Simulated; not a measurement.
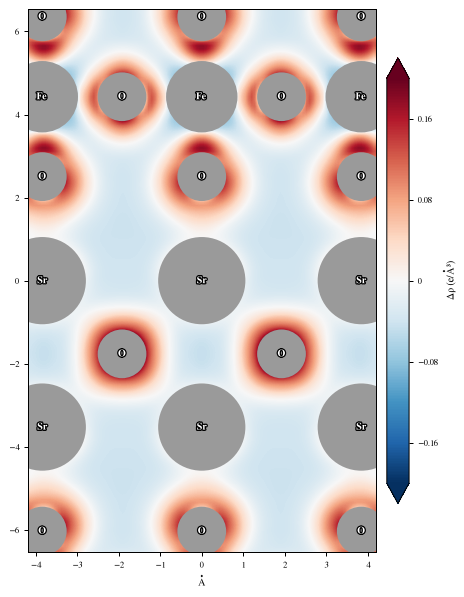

The picture shows: Sr2FeO4. Bonding charge density, ρ(crystal) − Σ ρ(neutral atoms): a map on the (100) plane of the conventional cell, with grey discs over the atomic cores. Cores are masked to 1.0 Å (Sr), 0.9 Å (Fe) and 0.6 Å (O).

Space group I4/mmm; the calculation finds a residual pressure of about −4 GPa at this fixed cell; spin-polarised. It comes out metallic at this level (no Hubbard term), which in such compounds can be an artefact. Net moment 3.4 μB in the 7-atom cell of the calculation; not all magnetic orders were tried. The cell comes from a database of computed structures, not from a measurement.

The calculation used DFT PBEsol, scalar-relativistic, plane waves, PAW.

In a PAW calculation such maps are meaningful between the atoms, not at the nuclei.

Input

```
crystal:
  lattice:
    - [0.0, -3.839695266, 0.0]
    - [3.839695266, 0.0, 0.0]
    - [-1.919847633, 1.919847633, 6.1908245554]
  atoms:
    - { symbol: Sr, position: [0.64234767, 0.64234767, 0.28469534] }
    - { symbol: Sr, position: [0.35765233, 0.35765233, 0.71530466] }
    - { symbol: Fe, position: [0.0, 0.0, 0.0], spin: 4.0 }
    - { symbol: O, position: [0.8445904, 0.8445904, 0.6891808] }
    - { symbol: O, position: [0.1554096, 0.1554096, 0.3108192] }
    - { symbol: O, position: [0.5, 0.0, 0.0] }
    - { symbol: O, position: [0.0, 0.5, 0.0] }
magnetization:
  spin_polarized: true
basis:
  ecutwfc: 420
  fft_grid_basis: typed
kpoints:
  mp_grid: { grid: [8, 8, 8] }
hamiltonian:
  xc: pbesol
  pseudopotentials: { kind: paw }
scf:
  occupations: { method: gaussian, width: 0.05 }
output:
  forces: true
  stress: true
  eigenvalues: true
  bader: true
  write_density: true
  volumetric_format: npy
  populations: true
  elf: true
```

Run with:

```sh
dft run input.yaml --threads 2 --pin off --max-ram 4096MiB --backend cpu --events-out ev --progress --plain --runs-dir out
```

The picture shows the conventional cell (a = 3.84 Å, b = 3.84 Å, c = 12.38 Å, α = 90.00°, β = 90.00°, γ = 90.00°).

Question: Describe the bonding charge.

Answer: Fe–O (1.92 Å): Δρ is +0.05 e/Å³ at the midpoint (close to a masked core, so read it with care). O–Sr (2.50 Å): Δρ is +0.012 e/Å³ at the midpoint (close to a masked core, so read it with care). Fe–Sr (3.24 Å): Δρ is −0.04 e/Å³ at the midpoint (this contact isn't in the plane drawn). Sr–Sr (3.53 Å): Δρ is −0.05 e/Å³ at the midpoint. Over the whole cell, outside the masked cores, the largest gain, 0.18 e/Å³, lies 0.7 Å from an oxygen nucleus and 1.2 Å from an iron one, and the largest loss lies at the edge of the masked core of Fe. The rearranged charge, half the integral of |Δρ|, is about 0.23 e an atom. Bader charges: Sr +1.54, Fe +1.69 and O −1.24 to −1.15 e.

Run time: 82 s on 2 threads of Arm Neoverse N1 (shared host), peak memory 0.57 GiB.
